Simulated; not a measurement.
**ZrO₂: density, localisation and related maps**

```
Zr O
1.0
     3.62107    0.00000    0.00000
     0.00000    3.62107    0.00000
     0.00000    0.00000    5.28246
Zr O
2 4
Direct
  0.00000 0.00000 0.00000
  0.50000 0.50000 0.50000
  0.00000 0.50000 0.19909
  0.00000 0.50000 0.69279
  0.50000 0.00000 0.30721
  0.50000 0.00000 0.80721
```

Space group Pmm2; changed on purpose from its base cell (atom 3 (O) moved +0.033 A along Cartesian [0 0 1]); not relaxed (largest force 0.4 eV/Å).

Level of theory: DFT PBE, scalar-relativistic, plane waves, PAW.

In a PAW calculation such maps are meaningful between the atoms, not at the nuclei.

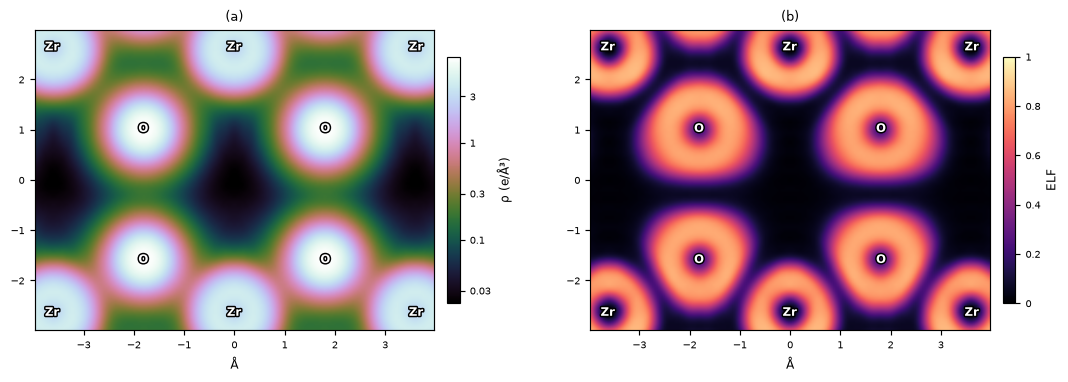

Figure 1. (a) valence electron density; (b) ELF on the (100) plane of the conventional cell.

Q: Interpret the plot.

A: The section cuts through Zr and O sites.
Zr–O (2.09 Å): the density is about 0.69 e/Å³ at the midpoint; the ELF peaks at about 0.85 in the valence shell of O, 0.6 Å from its nucleus, and drops to about 0.25 between the two atoms: no shared electron pair shows on this line.
Zr–O (2.43 Å): the density is about 0.3 e/Å³ at the midpoint; the ELF is about 0.10 at the midpoint: no localised pair shows between them.
Between the atoms the lowest density in this plane is 0.02 e/Å³.
The features right at Zr lie inside the PAW spheres, where the map follows smoothed inner orbitals and isn't to be read closely.

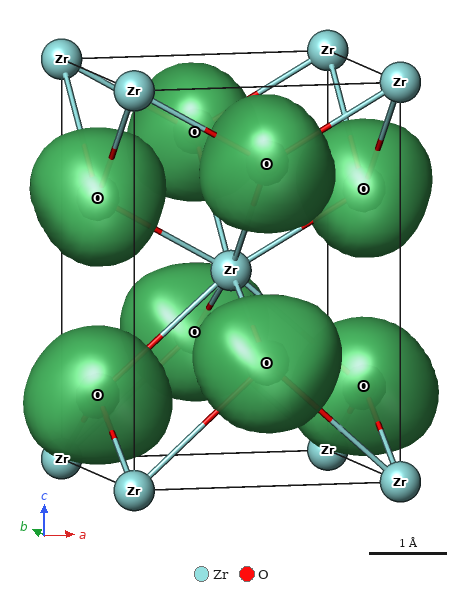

Figure 2. Isosurface of the ELF at 0.6 (green), seen slightly off an axis. Only the valence region is drawn (cores and ρ < 0.01 e/Å³ removed). Sticks mark near contacts.

Q: Identify the bonds, lone pairs and shells in this picture.

A: The ELF exceeds this value in four regions wrapped around O (the valence shell of each), counted in one cell of 6 atoms. Any copies at cell faces, edges or corners count once. Along the contacts the grid gives the following. Zr–O (2.08 Å): the ELF peaks at about 0.85 in the valence shell of O, 0.6 Å from its nucleus, and drops to about 0.25 between the two atoms (no shared electron pair shows on this line). Zr–O (2.41 Å): the ELF is about 0.10 at the midpoint: no shared electron pair shows on this line.

Q: Does the calculation give a band gap?

A: It is gapped, with a Kohn–Sham gap of 4.0 eV on the k-point mesh (the band edges may lie off the mesh, which would make the gap smaller).

Timing: the PBE single point behind this (6 atoms in its input) needed 13 s on one thread of Arm Neoverse V1, with a peak memory of 0.34 GiB. The command was `dft run input.yaml --threads 1 --pin off --max-ram 2560MiB --backend cpu --events-out ev --progress --plain --runs-dir out`. The host was shared, and the program was a development build.
